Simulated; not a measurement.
**Run report: GaP, geometry relaxation**

System: GaP (F-43m, 2 atoms in the cell).
Method: DFT PBEsol, scalar-relativistic, plane waves, PAW, no spin polarisation.

The structure derives from a Materials Project entry. Figures and captions count atoms from 1; the log counts them from 0 in places.

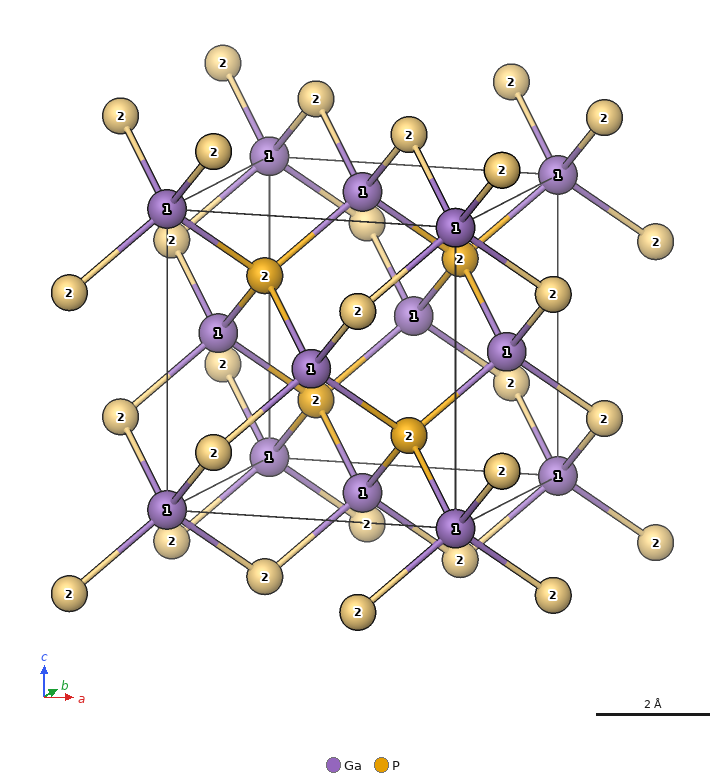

Figure 1. The input geometry (ball-and-stick view of the cell 4 times as large as that of the calculation, set on its symmetry axes, seen slightly off an axis; neighbours outside the cell are drawn fainter; atoms are numbered from 1 in the order of the input). An atom can appear more than once, as a periodic image.

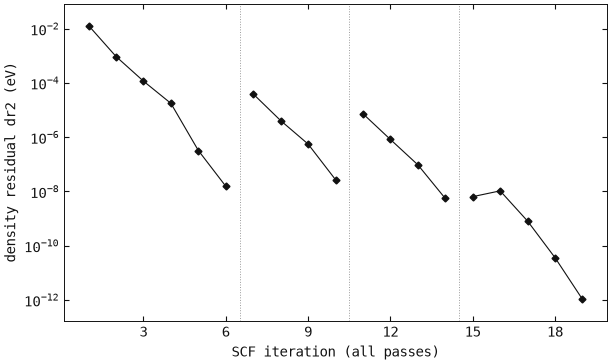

Figure 2. Convergence of the self-consistent field: density residual dr2 against the SCF iteration. The dotted lines part the SCF passes of the relaxation: geometry steps, rejected trials and re-solves on a re-selected basis. The passes take 6, 4, 4 and 5 iterations.

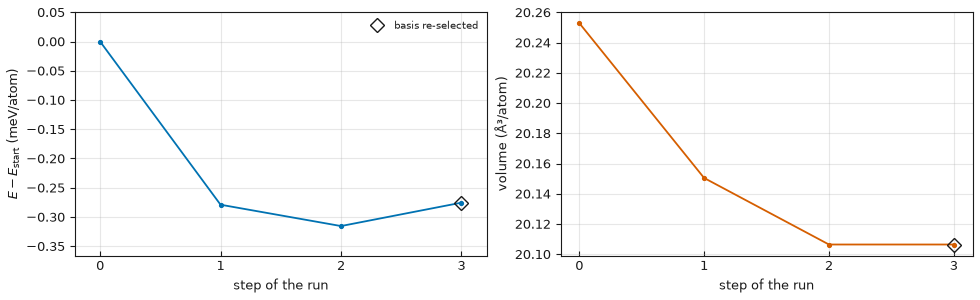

Figure 3. Progress of the relaxation, step by step (the first geometry is step 0 here and step 1 in the log). The atoms keep their places relative to the cell (all moves are under 0.005 Å). Over 2 geometry steps the energy falls by 0.3 meV per atom. All forces vanish by symmetry, so only the cell relaxes. The pressure goes from −0.61 to 0.00 GPa. A last SCF at the same geometry on a re-selected plane-wave basis shifts the energy by +0.0 meV per atom.

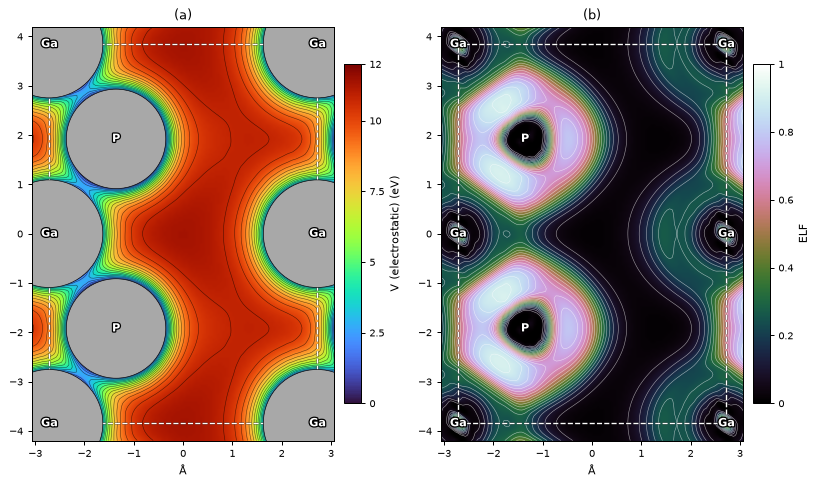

Figure 4. (a) electrostatic potential (local pseudopotential plus Hartree) felt by an electron; (b) ELF on the (011) plane of the conventional cell. Grey discs, where drawn, cover atomic cores. The section cuts through Ga and P sites. Ga–P (2.35 Å): the ELF is about 0.75 at the midpoint. The strong features right at Ga lie inside the PAW spheres (semicore, d or f shells) and say nothing about bonding. Outside the cores the potential energy rises away from the atoms and is highest about 2.3 Å from the nearest atoms; outside the discs it spans about 10 eV, and its zero is arbitrary. In a PAW calculation such maps are meaningful between the atoms, not at the nuclei.

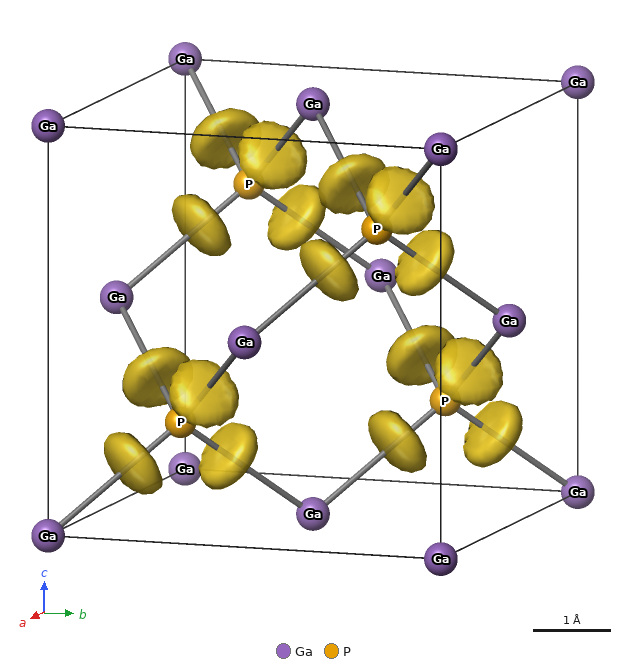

Figure 5. Isosurface of the electron localisation function at 0.85 (yellow), seen slightly off an axis. Only the valence region is drawn (cores and ρ < 0.01 e/Å³ removed). Sticks mark near contacts. The outline is the cell set on symmetry axes. The ELF exceeds this value in 16 lobes of the valence shell of P pointing towards Ga, counted in one cell of 8 atoms. Profiles from the grid: Ga–P (2.35 Å): the ELF is about 0.75 at the midpoint.

The input and output of the run follow.

**Input file**
```yaml
crystal:
  lattice:
    - [0.0, 2.7258124945, 2.7258124945]
    - [2.7258124945, 0.0, 2.7258124945]
    - [2.7258124945, 2.7258124945, 0.0]
  atoms:
    - { symbol: Ga, position: [0.0, 0.0, 0.0] }
    - { symbol: P, position: [0.25, 0.25, 0.25] }
basis:
  ecutwfc: 420
kpoints:
  mp_grid: { grid: [8, 8, 8] }
hamiltonian:
  xc: pbesol
scf:
  occupations: { method: gaussian, width: 0.02 }
output:
  forces: true
  stress: true
  eigenvalues: true
  write_density: true
  write_potential: true
  elf: true
  volumetric_format: npy
relax:
  adjacent_minimum: "off"
  f_tol: 0.005
  max_steps: 80
  cell: { stress_tol: 0.05 }
```

Launched with:
```bash
dft run input.yaml --threads 8 --pin off --max-ram 16384MiB --backend cpu --events-out ev --progress --plain --runs-dir out
```

**Log**
```
Engine: dft, aarch64-unknown-linux-gnu
Pseudopotentials: kind: paw
Pseudopotential: Ga, paw, valence charge 13, recommended cutoff 420 eV (normal), Ga.paw
Pseudopotential: P, paw, valence charge 5, recommended cutoff 420 eV (normal), P.paw
Functional definition: PBEsol
  exchange = pbesol_x
  correlation = pbesol_c
Crystal: 2 atoms, lattice volume = 40.506 Å³
Basis set: ecut = 420 eV, 749 PW (Γ), exchange–correlation on 54×54×54 points (8 copies of the dense FFT grid, shifted against one another)
Bands: 13, of which v1, the nominal top of the filled ones, is band 9 counted from 1 (8 counted from 0)
Symmetry: 24 space group operations
Space group: F-43m (ITA 216), of the structure as read, at distance tolerance 3.4e-5 Å
k-points: 29 of 512 (time reversal used)
Non-local potential: Ga, projectors of the file, l = 0: 2, l = 1: 2, l = 2: 3, l = 3: 1
Non-local potential: P, projectors of the file, l = 0: 2, l = 1: 2, l = 2: 2
PAW form: soft (Blöchl's): semilocal exchange-correlation on the pseudo side does not see the compensation charge
PAW frozen core: Ga, regenerated for the run's functional, and the local potential with it (the file was generated under x = pbe(κ = 0.804, μ = 0.2195149727645171), c = pbe(β = 0.06672455060314922))
PAW frozen core: P, regenerated for the run's functional, and the local potential with it (the file was generated under x = pbe(κ = 0.804, μ = 0.2195149727645171), c = pbe(β = 0.06672455060314922))
PAW one-centre angular grid: Ga, 590 points (default); XC on 64 Gauss nodes
PAW one-centre angular grid: P, 110 points (default); XC on 64 Gauss nodes
Initial density: superposition of atomic densities (neutral atoms: chi_scale 0, normalization atom), corrected by the library's trained network
Initial wavefunctions: pseudopotential atomic-orbital guess
Functional: x = pbesol(κ = 0.804, μ = 0.12345679012345678), c = pbesol(β = 0.046)
SCF iter   1: F=—  HF=-4484.059242 eV  |F-HF|=—  |Δ(HF+E_count)|=         —  Δρ=4.44e-3  dr2=1.31e-2  ethr=1.77e-3  ⟨swp⟩=6.7  Hψ=2571  notcnv=0
preconditioner: auto → none  [insulator: Δε(μ)=1.453 eV  Ē_g=15.432 eV  σ=0.020 eV  W_gap=1.00  n_scr=14 (ndim 8)  ℏωp=24.8 eV  f_vac=0.013  D(μ)=0.00/eV (n_scr^D=0)  ε∞_Penn≈3.6]
SCF iter   2: F=—  HF=-4484.054388 eV  |F-HF|=—  |Δ(HF+E_count)|=   4.85e-3  Δρ=1.70e-3  dr2=9.48e-4  ethr=7.27e-5  ⟨swp⟩=3.0  Hψ=854  notcnv=0
SCF iter   3: F=—  HF=-4484.054231 eV  |F-HF|=—  |Δ(HF+E_count)|=   1.57e-4  Δρ=5.06e-4  dr2=1.17e-4  ethr=5.27e-6  ⟨swp⟩=2.0  Hψ=754  notcnv=0
SCF iter   4: F=—  HF=-4484.054204 eV  |F-HF|=—  |Δ(HF+E_count)|=   2.61e-5  Δρ=2.51e-4  dr2=1.77e-5  ethr=6.49e-7  ⟨swp⟩=2.0  Hψ=638  notcnv=0
SCF iter   5: F=—  HF=-4484.054212 eV  |F-HF|=—  |Δ(HF+E_count)|=   8.05e-6  Δρ=3.82e-5  dr2=3.23e-7  ethr=9.83e-8  ⟨swp⟩=2.0  Hψ=469  notcnv=0
SCF iter   6: F=-4484.054213 eV  HF=-4484.054213 eV  |F-HF|=1.48e-8  |Δ(HF+E_count)|=   3.55e-7  Δρ=8.18e-6  dr2=1.55e-8  ethr=5.56e-10  ⟨swp⟩=10.9  Hψ=2920  notcnv=0
SCF 1 converged in 6 iterations: F = -4484.054213 eV  dr2 = 1.55e-8
  greatest PAW one-centre occupation: 0.994 electrons in one spin orbital (limit 2), on the Ga atom at site 0 (counted from 0), in its partial waves of l = 2
relax step   1: F+E_penalty+E_count = -4484.05421284 eV  Δ(F+E_penalty+E_count) = +0.000e0 eV  max|allowed force component| = 2.405e-16 eV/Å  Δτ_max = 0.0000 Å  P = -0.607 GPa  Ω = 40.506 Å³  (6 SCF iters, dr2 threshold 1.00e-7 eV, accepted)
Crystal: 2 atoms, lattice volume = 40.301 Å³
Initial density: handed on by an earlier stage of this run
Initial wavefunctions: those handed on with the density
iter 1 solved again at ethr=2.01e-7 eV; its pass at ethr=3.10e-3 eV (dr2=3.63e-5 eV) is discarded
SCF iter   1: F=—  HF=-4484.054781 eV  |F-HF|=—  |Δ(HF+E_count)|=         —  Δρ=2.63e-4  dr2=3.94e-5  ethr=2.01e-7  ⟨swp⟩=2.4  Hψ=2655  notcnv=0
preconditioner: auto → none  [insulator: Δε(μ)=1.508 eV  Ē_g=15.465 eV  σ=0.020 eV  W_gap=1.00  n_scr=14 (ndim 8)  ℏωp=24.8 eV  f_vac=0.004  D(μ)=0.00/eV (n_scr^D=0)  ε∞_Penn≈3.6]
SCF iter   2: F=—  HF=-4484.054772 eV  |F-HF|=—  |Δ(HF+E_count)|=   9.75e-6  Δρ=1.01e-4  dr2=4.10e-6  ethr=2.01e-7  ⟨swp⟩=2.0  Hψ=502  notcnv=0
SCF iter   3: F=—  HF=-4484.054771 eV  |F-HF|=—  |Δ(HF+E_count)|=   1.05e-7  Δρ=3.97e-5  dr2=5.59e-7  ethr=2.28e-8  ⟨swp⟩=2.7  Hψ=651  notcnv=0
SCF iter   4: F=-4484.054771 eV  HF=-4484.054771 eV  |F-HF|=4.81e-8  |Δ(HF+E_count)|=   2.20e-8  Δρ=1.01e-5  dr2=2.71e-8  ethr=1.11e-9  ⟨swp⟩=11.0  Hψ=2969  notcnv=0
SCF 2 converged in 4 iterations: F = -4484.054771 eV  dr2 = 2.71e-8
relax step   2: F+E_penalty+E_count = -4484.05477138 eV  Δ(F+E_penalty+E_count) = -5.585e-4 eV  max|allowed force component| = 6.014e-17 eV/Å  Δτ_max = 0.0000 Å  P = -0.183 GPa  Ω = 40.301 Å³  energy of the carried Pulay correction = +5.192e-5 eV  (4 SCF iters, dr2 threshold 2.00e-7 eV, accepted)
Crystal: 2 atoms, lattice volume = 40.213 Å³
iter 1 solved again at ethr=3.78e-8 eV; its pass at ethr=3.10e-3 eV (dr2=6.80e-6 eV) is discarded
SCF iter   1: F=—  HF=-4484.054846 eV  |F-HF|=—  |Δ(HF+E_count)|=         —  Δρ=1.14e-4  dr2=7.34e-6  ethr=3.78e-8  ⟨swp⟩=2.4  Hψ=2613  notcnv=0
preconditioner: auto → none  [insulator: Δε(μ)=1.501 eV  Ē_g=15.476 eV  σ=0.020 eV  W_gap=1.00  n_scr=14 (ndim 8)  ℏωp=24.8 eV  f_vac=0.004  D(μ)=0.00/eV (n_scr^D=0)  ε∞_Penn≈3.6]
SCF iter   2: F=—  HF=-4484.054844 eV  |F-HF|=—  |Δ(HF+E_count)|=   1.82e-6  Δρ=4.64e-5  dr2=8.26e-7  ethr=3.78e-8  ⟨swp⟩=2.0  Hψ=483  notcnv=0
SCF iter   3: F=—  HF=-4484.054844 eV  |F-HF|=—  |Δ(HF+E_count)|=   3.40e-8  Δρ=1.57e-5  dr2=9.60e-8  ethr=4.59e-9  ⟨swp⟩=2.4  Hψ=566  notcnv=0
SCF iter   4: F=-4484.054844 eV  HF=-4484.054844 eV  |F-HF|=1.02e-8  |Δ(HF+E_count)|=   7.00e-9  Δρ=4.51e-6  dr2=5.51e-9  ethr=4.66e-10  ⟨swp⟩=9.2  Hψ=2609  notcnv=0
SCF 3 converged in 4 iterations: F = -4484.054844 eV  dr2 = 5.51e-9
relax step   3: F+E_penalty+E_count = -4484.05484382 eV  Δ(F+E_penalty+E_count) = -7.243e-5 eV  max|allowed force component| = 6.476e-17 eV/Å  Δτ_max = 0.0000 Å  P = +0.002 GPa  Ω = 40.213 Å³  energy of the carried Pulay correction = +7.431e-5 eV  (4 SCF iters, dr2 threshold 8.39e-8 eV, accepted)
Initial wavefunctions: pseudopotential atomic-orbital guess (no wavefunctions were taken with the density)
iter 1 solved again at ethr=1.30e-6 eV; its pass at ethr=3.10e-3 eV (dr2=2.34e-4 eV) is discarded
SCF iter   1: F=—  HF=-4484.054764 eV  |F-HF|=—  |Δ(HF+E_count)|=         —  Δρ=8.33e-6  dr2=6.42e-9  ethr=1.30e-6  ⟨swp⟩=3.0  Hψ=3476  notcnv=0
eigensolver tolerance schedule: the retry pair's looser diagonalisation over-reported the residual by 36539.93 of it (diagonalisation noise at an unbounded share of the residual, at the tolerance the schedule requests for it); recorded, not acted on — ethr = c·dr2/N_el stays at c = 1.0e-1
preconditioner: auto → none  [insulator: Δε(μ)=1.500 eV  Ē_g=15.476 eV  σ=0.020 eV  W_gap=1.00  n_scr=14 (ndim 8)  ℏωp=24.8 eV  f_vac=0.005  D(μ)=0.00/eV (n_scr^D=0)  ε∞_Penn≈3.6]
SCF iter   2: F=—  HF=-4484.054764 eV  |F-HF|=—  |Δ(HF+E_count)|=   7.52e-7  Δρ=7.53e-6  dr2=1.05e-8  ethr=3.56e-11  ⟨swp⟩=3.8  Hψ=938  notcnv=0
SCF iter   3: F=—  HF=-4484.054764 eV  |F-HF|=—  |Δ(HF+E_count)|=   1.21e-9  Δρ=2.29e-6  dr2=8.05e-10  ethr=3.56e-11  ⟨swp⟩=2.0  Hψ=661  notcnv=0
SCF iter   4: F=—  HF=-4484.054764 eV  |F-HF|=—  |Δ(HF+E_count)|=  4.93e-10  Δρ=3.53e-7  dr2=3.60e-11  ethr=4.47e-12  ⟨swp⟩=2.0  Hψ=648  notcnv=0
SCF iter   5: F=-4484.054764 eV  HF=-4484.054764 eV  |F-HF|=2.73e-12  |Δ(HF+E_count)|=  4.55e-12  Δρ=7.25e-8  dr2=1.05e-12  ethr=1.00e-12  ⟨swp⟩=6.8  Hψ=1897  notcnv=0
SCF 4 converged in 5 iterations: F = -4484.054764 eV  dr2 = 1.05e-12
relax step   4: F+E_penalty+E_count = -4484.05476350 eV  Δ(F+E_penalty+E_count) = +8.031e-5 eV  max|allowed force component| = 4.279e-17 eV/Å  Δτ_max = 0.0000 Å  P = +0.001 GPa  Ω = 40.213 Å³  stress off target by 1.10e-3 GPa  SCF on the basis re-selected at this cell (its energy is not comparable with the rows above)  (5 SCF iters)
basis re-selected at this cell: Δ(F+E_penalty+E_count) = +8.031e-5 eV, ΔP = -0.001 GPa vs the last step (what re-selecting the basis moved, of the pressure what is left beyond the Pulay correction that the steps carried, after the strain that the cell walked since its last selection, with what the two solves' SCF thresholds leave and, on support functions, any second-order correction that the steps lacked; it is no measure of the basis error at this ecutwfc). This SCF's stress stands 1.10e-3 GPa from its target on what of the cell is left free (relax.cell.stress_tol is 5.00e-2 GPa) and its largest allowed force component is 4.28e-17 eV/Å (relax.f_tol is 5.00e-3 eV/Å): within both
SCF converged after 5 iterations
Free energy (F): -4484.054764 eV
Harris-Foulkes:  -4484.054764 eV  (|F-HF|=2.73e-12)
Internal energy: -4484.054764 eV  (E = F + TS)
E sigma→0 (E₀):  -4484.054764 eV
Fermi energy:    7.829411 eV
--- Per-component energies (eV) ---
  E_band       = -59.089564
  E_kinetic    = 186.297837
  E_local      = -2197.304057  (includes V_loc(G=0)·N_el)
  E_nonlocal   = 460.094872
  E_hartree    = 1014.896585
  E_xc         = -129.760911
  E_vxc        = -119.126947  (∫ρ·V_xc dr)
  E_paw        = -2503.634420  (= ΣΔE_a)
  E_vpaw       = -418.844332  (= ΣTr[D̂ρ^β])
  E_aug_tail   = -0.000101  (compensation charges beyond the density's cutoff)
  E_ewald      = -1315.553642
  E_core_change = 0.909074  (= ΣΔE_core)
  E_smearing   = -0.000000  (= −TS)
  E_closure    = 0.000000  (closes the sum)
  Σ components = -4484.054764   (vs F -4484.054764, Δ=0.00e0)
--- Forces (eV/Å), atoms counted from 1 ---
  atom   1  Ga    -0.00000000    -0.00000000    -0.00000000
  atom   2  P     -0.00000000     0.00000000     0.00000000
  max |Σ_I F_I| component: 2.78e-17 eV/Å
--- Stress (GPa, compression-positive) ---
        0.001098       0.000000      -0.000000
        0.000000       0.001098       0.000000
        0.000000       0.000000       0.001098
  P = ⅓ Tr σ = 0.0011 GPa (0.011 kbar)
--- Band table (eV; the first three rows and the last of 29) ---
  k-point 0: bands = ["-7.4866", "-7.4866", "-7.4866", "-7.3845", "-7.3845", "-5.4913", "7.0793", "7.0793", "7.0793", "8.8773", "10.8952", "10.8952", "10.8952"]
  k-point 1: bands = ["-7.5009", "-7.4818", "-7.4818", "-7.3846", "-7.3846", "-5.2860", "5.4253", "6.8433", "6.8433", "9.4934", "11.2508", "11.2508", "11.4811"]
  k-point 2: bands = ["-7.5320", "-7.4715", "-7.4715", "-7.3833", "-7.3833", "-4.7040", "3.1514", "6.4022", "6.4022", "9.1736", "11.7576", "11.7576", "13.3629"]
  k-point 28: bands = ["-7.5871", "-7.4472", "-7.4253", "-7.4005", "-7.3756", "-2.3659", "0.4570", "3.4202", "3.5707", "11.6765", "11.9322", "13.0988", "13.1073"]
--- Relaxed structure (3 steps of the walk, 3 accepted, 1 SCFs on fresh bases) ---
  F+E_penalty+E_count = -4484.05476350 eV   max|allowed force component| = 4.279e-17 eV/Å   (the final SCF, on the basis selected at the relaxed cell)
  cell:  # Å, volume = 40.2129 Å³
    - [1.5286116098686759e-34, 2.7192244543505257, 2.7192244543505257]
    - [2.7192244543505257, 6.522076202106356e-33, 2.7192244543505257]
    - [2.7192244543505257, 2.7192244543505257, 5.859677837829929e-33]
  atoms:
    - { symbol: Ga, position: [-1.0038935063110949e-33, 9.096864910560947e-34, 9.037985526026572e-34] }
    - { symbol: P, position: [0.25, 0.25, 0.25] }
```

**Trajectory as extended XYZ (Å, eV, eV/Å), 4 frames, from step=1 to step=4**
```
2
Lattice="0.0000 2.7258 2.7258 2.7258 0.0000 2.7258 2.7258 2.7258 0.0000" Properties=species:S:1:pos:R:3:forces:R:3 step=1 energy=-4484.05421 pressure_GPa=-0.61
Ga    0.0000    0.0000    0.0000    0.0000   0.0000   0.0000
P     1.3629    1.3629    1.3629    0.0000   0.0000   0.0000
2
Lattice="0.0000 2.7212 2.7212 2.7212 0.0000 2.7212 2.7212 2.7212 0.0000" Properties=species:S:1:pos:R:3:forces:R:3 step=2 energy=-4484.05477 pressure_GPa=-0.18
Ga    0.0000    0.0000    0.0000    0.0000   0.0000   0.0000
P     1.3606    1.3606    1.3606    0.0000   0.0000   0.0000
2
Lattice="0.0000 2.7192 2.7192 2.7192 0.0000 2.7192 2.7192 2.7192 0.0000" Properties=species:S:1:pos:R:3:forces:R:3 step=3 energy=-4484.05484 pressure_GPa=0.00
Ga    0.0000    0.0000    0.0000    0.0000   0.0000   0.0000
P     1.3596    1.3596    1.3596    0.0000   0.0000   0.0000
2
Lattice="0.0000 2.7192 2.7192 2.7192 0.0000 2.7192 2.7192 2.7192 0.0000" Properties=species:S:1:pos:R:3:forces:R:3 step=4 energy=-4484.05476 pressure_GPa=0.00
Ga    0.0000    0.0000    0.0000    0.0000   0.0000   0.0000
P     1.3596    1.3596    1.3596    0.0000   0.0000   0.0000
```

**Summary**

| quantity | value |
| --- | --- |
| outcome | converged |
| space group (tolerance 0.01 Å) | F-43m (216) |
| electrons treated | 18 |
| free energy | −4484.0548 eV |
| Fermi energy | 7.829 eV |
| gap on the k-point mesh | 1.50 eV |
| pressure | 0.00 GPa |
| final volume | 40.21 Å³ |
| largest force (length of the vector) at the end | under 0.001 eV/Å |
| final cell | a = 3.846 Å, b = 3.846 Å, c = 3.846 Å, α = 60.00°, β = 60.00°, γ = 60.00° |
| hardware | 8 threads of Arm Neoverse V1, 24 GiB of memory available, shared host |
| wall time | 1.7 s (CPU time 9.8 s) |
| peak memory | 0.37 GiB |
